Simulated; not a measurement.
**Al3Cu2: a changed input and its effect**

System: Al3Cu2 (5 atoms in the cell).
Method of run A: DFT, PBE, plane waves, PAW, no spin polarisation.

The structure derives from a Materials Project entry. Text and figures count atoms from 1; the logs count them from 0 in places.

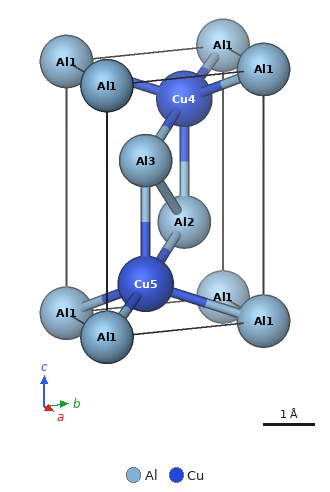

Fig. 1: The input geometry (ball-and-stick view of the cell of the calculation, seen slightly off an axis; atoms are numbered from 1 in the order of the input).

**Input file, run A**
```yaml
crystal:
  lattice:
    - [4.1449225314, 0.0, 0.0]
    - [-2.0724612657, 3.5896082089, 0.0]
    - [0.0, 0.0, 5.0473471682]
  atoms:
    - { symbol: Al, position: [0.0, 0.0, 0.0] }
    - { symbol: Al, position: [0.3333333333, 0.6666666667, 0.3514668253] }
    - { symbol: Al, position: [0.6666666667, 0.3333333333, 0.6485331747] }
    - { symbol: Cu, position: [0.3333333333, 0.6666666667, 0.8407320805] }
    - { symbol: Cu, position: [0.6666666667, 0.3333333333, 0.1592679195] }
basis:
  ecutwfc: 420
kpoints:
  mp_grid: { grid: [12, 12, 8] }
hamiltonian:
  xc: pbe
scf:
  occupations: { method: cold, width: 0.05 }
  convergence: { dr2_threshold: 1.0e-06 }
output:
  forces: true
  eigenvalues: true
  stress: true
relax:
  adjacent_minimum: "off"
  f_tol: 0.001
  max_steps: 60
  cell: { stress_tol: 0.02, p_target: 2.0 }
```

Launched with:
```bash
dft run input.yaml --threads 2 --pin off --max-ram 7168MiB --backend cpu --events-out ev --progress --plain --runs-dir out
```

Hardware: 2 threads of Arm Neoverse V1, 24 GiB of memory available, shared host.

**Output, shortened to warnings, some set-up lines, iterations and results (run A)**
```
Warning: scf.convergence.dr2_threshold = 1e-6 eV is looser than this run's default, which is 1e-7 eV or tighter. The error in the forces grows as the threshold's square root, so leave the key out unless less accurate forces are enough
Warning: relax.cell: scf.convergence.dr2_threshold = 1e-6 eV is looser than the 8e-11 eV advised for a relaxation that steers and ends on the stress (1e-10 eV for each atom of the cell: 5, times the square of relax.cell.stress_tol = 0.02 GPa over its default 0.05). What an SCF threshold leaves in a stress goes as its square root, and in the free energy as the threshold itself, and one threshold …
Basis set: ecut = 420 eV, 1433 PW (Γ), exchange–correlation on 60×60×72 points (8 copies of the dense FFT grid, shifted against one another)
Symmetry: 12 space group operations
k-points: 131 of 1152
Initial density: superposition of atomic densities (neutral atoms: chi_scale 0, normalization atom), corrected by the library's trained network
[...]
SCF iter   1: F=—  HF=-14863.673623 eV  |F-HF|=—  |Δ(HF+E_count)|=         —  Δρ=2.08e-3  dr2=6.77e-3  ethr=1.77e-3  ⟨swp⟩=6.6  Hψ=17195  notcnv=0
SCF iter   2: F=—  HF=-14863.672951 eV  |F-HF|=—  |Δ(HF+E_count)|=   6.72e-4  S|Δr|=    0.00e0  Δρ=1.45e-3  dr2=3.88e-3  ethr=1.44e-5  ⟨swp⟩=1.9  Hψ=5240  notcnv=0
SCF iter   3: F=—  HF=-14863.672110 eV  |F-HF|=—  |Δ(HF+E_count)|=   8.41e-4  S|Δr|=    0.00e0  Δρ=7.65e-4  dr2=3.61e-4  ethr=8.26e-6  ⟨swp⟩=2.1  Hψ=5151  notcnv=0  defer=6
SCF iter   4: F=—  HF=-14863.672100 eV  |F-HF|=—  |Δ(HF+E_count)|=   9.76e-6  S|Δr|=    0.00e0  Δρ=4.50e-4  dr2=1.41e-4  ethr=7.67e-7  ⟨swp⟩=2.0  Hψ=5477  notcnv=0  defer=2
SCF iter   5: F=—  HF=-14863.672070 eV  |F-HF|=—  |Δ(HF+E_count)|=   3.00e-5  S|Δr|=    0.00e0  Δρ=1.33e-4  dr2=1.38e-5  ethr=3.01e-7  ⟨swp⟩=2.0  Hψ=5337  notcnv=0  defer=5
[... 25 lines ...]
relax step   5: F+E_penalty+E_count = -14863.66463817 eV  Δ(F+E_penalty+E_count) = -4.880e-5 eV  max|allowed force component| = 9.597e-4 eV/Å  Δτ_max = 0.0003 Å  P = +1.995 …
SCF iter   1: F=—  HF=-14863.664004 eV  |F-HF|=—  |Δ(HF+E_count)|=         —  Δρ=4.52e-5  dr2=5.98e-7  ethr=1.23e-7  ⟨swp⟩=3.0  Hψ=26608  notcnv=0
SCF iter   2: F=-14863.663998 eV  HF=-14863.663998 eV  |F-HF|=1.21e-8  |Δ(HF+E_count)|=   6.29e-6  S|Δr|=    0.00e0  Δρ=2.70e-5  dr2=2.72e-7  ethr=1.27e-9  ⟨swp⟩=6.4  …
SCF 6 converged in 2 iterations: F = -14863.663998 eV  dr2 = 2.72e-7
relax step   6: F+E_penalty+E_count = -14863.66399789 eV  Δ(F+E_penalty+E_count) = +6.403e-4 eV  max|allowed force component| = 4.484e-4 eV/Å  Δτ_max = 0.0000 Å  P = +1.991 …
basis re-selected at this cell: Δ(F+E_penalty+E_count) = +6.403e-4 eV, ΔP = -0.005 GPa vs the last step (what re-selecting the basis moved, of the pressure what is left beyond the Pulay correction that the steps carried, after the strain that the cell walked since its last selection, with what the …
SCF converged after 2 iterations
Stability not checked: this state was not tested for a lower state beside it, because cold or Methfessel-Paxton smearing, or corrected tetrahedra, fill the levels in a way that the test cannot read (fill_not_monotonic; see scf.lower_state_search)
Free energy (F): -14863.663998 eV
Harris-Foulkes:  -14863.663998 eV  (|F-HF|=1.21e-8)
Internal energy: -14863.663600 eV  (E = F + TS)
E sigma→0 (E₀):  -14863.663865 eV
Entropy (-TS):   -0.000398 eV (-0.080 meV/atom)
Fermi energy:    11.166930 eV
Step filling:    the computed levels leave a gap of 0.0067 eV = 0.1 smearing widths at the electron count; against every level under it full and every level over it empty, smearing changes F+E_penalty+E_count by -0.181 meV and its σ→0 estimate by -0.048 meV
--- Per-component energies (eV) ---
  E_band       = -937.078925
  E_kinetic    = 670.424299
  E_local      = -11653.837924  (includes V_loc(G=0)·N_el)
  E_nonlocal   = 798.675308
  E_hartree    = 5233.477761
  E_xc         = -300.966758
  E_vxc        = -321.644751  (∫ρ·V_xc dr)
  E_paw        = -4718.536226  (= ΣΔE_a)
  E_vpaw       = -897.692918  (= ΣTr[D̂ρ^β])
  E_aug_tail   = 0.000514  (compensation charges beyond the density's cutoff)
  E_ewald      = -4892.900575
  E_smearing   = -0.000398  (= −TS)
  E_closure    = 0.000000  (closes the sum)
  Σ components = -14863.663998   (vs F -14863.663998, Δ=0.00e0)
--- Forces (eV/Å), atoms counted from 1 ---
  atom   1  Al     0.00000000    -0.00000000     0.00000000
  atom   2  Al     0.00000000     0.00000000     0.00012379
  atom   3  Al     0.00000000    -0.00000000    -0.00012379
  atom   4  Cu    -0.00000000     0.00000000    -0.00044840
  atom   5  Cu     0.00000000    -0.00000000     0.00044840
  max |Σ_I F_I| component: 4.63e-18 eV/Å
--- Stress (GPa, compression-positive) ---
        1.989821       0.000000      -0.000000
        0.000000       1.989821      -0.000000
       -0.000000      -0.000000       1.991983
  P = ⅓ Tr σ = 1.9905 GPa (19.905 kbar)
[...]
```

The input of run B differs as follows (lines with − go, lines with + come):
```diff
-  occupations: { method: cold, width: 0.05 }
-  convergence: { dr2_threshold: 1.0e-06 }
+  occupations: { method: fermi_dirac, width: 0.15 }
```

Predict how the results change.

The energy of run B (smearing taken to zero) is 0.6 meV per atom lower, which comes mainly from the change of smearing; a solver setting shouldn't move a converged energy. The volume per atom goes from 14.70 to 14.74 Å³. The SCF takes 38 iterations over all geometry steps against 23.

**Output, shortened to warnings, some set-up lines, iterations and results (run B)**
```
Basis set: ecut = 420 eV, 1433 PW (Γ), exchange–correlation on 60×60×72 points (8 copies of the dense FFT grid, shifted against one another)
Symmetry: 12 space group operations
k-points: 131 of 1152
Initial density: superposition of atomic densities (neutral atoms: chi_scale 0, normalization atom), corrected by the library's trained network
[...]
SCF iter   1: F=—  HF=-14863.725632 eV  |F-HF|=—  |Δ(HF+E_count)|=         —  Δρ=1.99e-3  dr2=6.27e-3  ethr=1.77e-3  ⟨swp⟩=6.4  Hψ=17557  notcnv=0
SCF iter   2: F=—  HF=-14863.725066 eV  |F-HF|=—  |Δ(HF+E_count)|=   5.66e-4  Δρ=1.45e-3  dr2=3.75e-3  ethr=1.33e-5  ⟨swp⟩=1.8  Hψ=5292  notcnv=0
SCF iter   3: F=—  HF=-14863.724464 eV  |F-HF|=—  |Δ(HF+E_count)|=   6.02e-4  Δρ=1.31e-3  dr2=7.91e-4  ethr=7.98e-6  ⟨swp⟩=2.5  Hψ=5765  notcnv=0
SCF iter   4: F=—  HF=-14863.724291 eV  |F-HF|=—  |Δ(HF+E_count)|=   1.74e-4  Δρ=2.75e-4  dr2=9.67e-5  ethr=1.68e-6  ⟨swp⟩=2.0  Hψ=5259  notcnv=0
SCF iter   5: F=—  HF=-14863.724295 eV  |F-HF|=—  |Δ(HF+E_count)|=   4.08e-6  Δρ=9.78e-5  dr2=9.01e-6  ethr=2.06e-7  ⟨swp⟩=2.1  Hψ=5807  notcnv=0
[... 40 lines ...]
SCF iter   4: F=—  HF=-14863.715675 eV  |F-HF|=—  |Δ(HF+E_count)|=   4.29e-9  Δρ=3.76e-7  dr2=1.31e-10  ethr=1.96e-11  ⟨swp⟩=2.0  Hψ=5957  notcnv=0
SCF iter   5: F=—  HF=-14863.715675 eV  |F-HF|=—  |Δ(HF+E_count)|=  3.17e-10  Δρ=2.23e-7  dr2=1.11e-11  ethr=1.00e-12  ⟨swp⟩=2.7  Hψ=7446  notcnv=0
SCF iter   6: F=-14863.715675 eV  HF=-14863.715675 eV  |F-HF|=1.82e-12  |Δ(HF+E_count)|=  1.09e-11  Δρ=4.43e-8  dr2=1.51e-12  ethr=1.00e-12  ⟨swp⟩=5.1  Hψ=15382  notcnv=0
SCF 6 converged in 6 iterations: F = -14863.715675 eV  dr2 = 1.51e-12
relax step   6: F+E_penalty+E_count = -14863.71567516 eV  Δ(F+E_penalty+E_count) = +5.694e-4 eV  max|allowed force component| = 3.927e-4 eV/Å  Δτ_max = 0.0000 Å  P = +1.997 …
basis re-selected at this cell: Δ(F+E_penalty+E_count) = +5.694e-4 eV, ΔP = -0.004 GPa vs the last step (what re-selecting the basis moved, of the pressure what is left beyond the Pulay correction that the steps carried, after the strain that the cell walked since its last selection, with what the …
SCF converged after 6 iterations
Free energy (F): -14863.715675 eV
Harris-Foulkes:  -14863.715675 eV  (|F-HF|=1.82e-12)
Internal energy: -14863.617660 eV  (E = F + TS)
E sigma→0 (E₀):  -14863.666668 eV
Entropy (-TS):   -0.098015 eV (-19.603 meV/atom)
Fermi energy:    11.103755 eV
--- Per-component energies (eV) ---
  E_band       = -937.952610
  E_kinetic    = 670.288446
  E_local      = -11666.306664  (includes V_loc(G=0)·N_el)
  E_nonlocal   = 798.876060
  E_hartree    = 5239.296475
  E_xc         = -300.879382
  E_vxc        = -321.522557  (∫ρ·V_xc dr)
  E_paw        = -4718.644314  (= ΣΔE_a)
  E_vpaw       = -897.881455  (= ΣTr[D̂ρ^β])
  E_aug_tail   = 0.000517  (compensation charges beyond the density's cutoff)
  E_ewald      = -4886.248799
  E_smearing   = -0.098015  (= −TS)
  E_closure    = -0.000000  (closes the sum)
  Σ components = -14863.715675   (vs F -14863.715675, Δ=0.00e0)
--- Forces (eV/Å), atoms counted from 1 ---
  atom   1  Al     0.00000000     0.00000000     0.00000000
  atom   2  Al    -0.00000000    -0.00000000     0.00039272
  atom   3  Al     0.00000000     0.00000000    -0.00039272
  atom   4  Cu    -0.00000000    -0.00000000    -0.00013013
  atom   5  Cu     0.00000000     0.00000000     0.00013013
  max |Σ_I F_I| component: 2.31e-18 eV/Å
--- Stress (GPa, compression-positive) ---
        1.999011      -0.000000       0.000000
       -0.000000       1.999011       0.000000
        0.000000       0.000000       1.991795
  P = ⅓ Tr σ = 1.9966 GPa (19.966 kbar)
--- Relaxed structure (5 steps of the walk, 5 accepted, 1 SCFs on fresh bases) ---
  F+E_penalty+E_count = -14863.71567516 eV   max|allowed force component| = 3.927e-4 eV/Å   (the final SCF, on the basis selected at the relaxed cell)
  cell:  # Å, volume = 73.6820 Å³
    - [4.118719147763792, 1.0091291460784248e-33, -6.721829958304201e-18]
    - [-2.059359573881896, 3.566915413016837, 3.3609149791521003e-18]
    - [-8.185293970683879e-18, -4.6073805582956606e-34, 5.015406416788534]
  atoms:
[...]
```

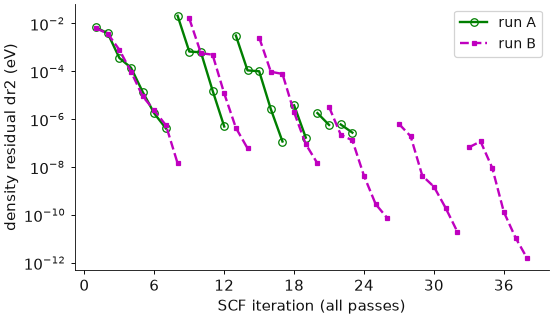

Fig. 2: Convergence of the two runs: density residual dr2 against the SCF iteration. A break in a curve parts two SCF passes. Run A takes 23 iterations in all, and run B takes 38.

**The two runs side by side**

```csv
quantity,run A,run B
outcome,converged,converged
free energy per atom (eV),−2972.7328,−2972.7431
"energy per atom, smearing taken to zero (eV)",−2972.7328,−2972.7333
gap on the mesh (eV),0.00,0.00
pressure (GPa),1.99,2.00
volume per atom (Å³),14.70,14.74
largest force (eV/Å),0.000,0.000
SCF iterations,23,38
irreducible k-points,131,131
wall time (shared host),42 s,51 s
```

For both runs: Results are sensitive to the k-point mesh. For run A: Warnings: the SCF threshold is loose for the printed forces; the SCF threshold is looser than advised for the printed stress.
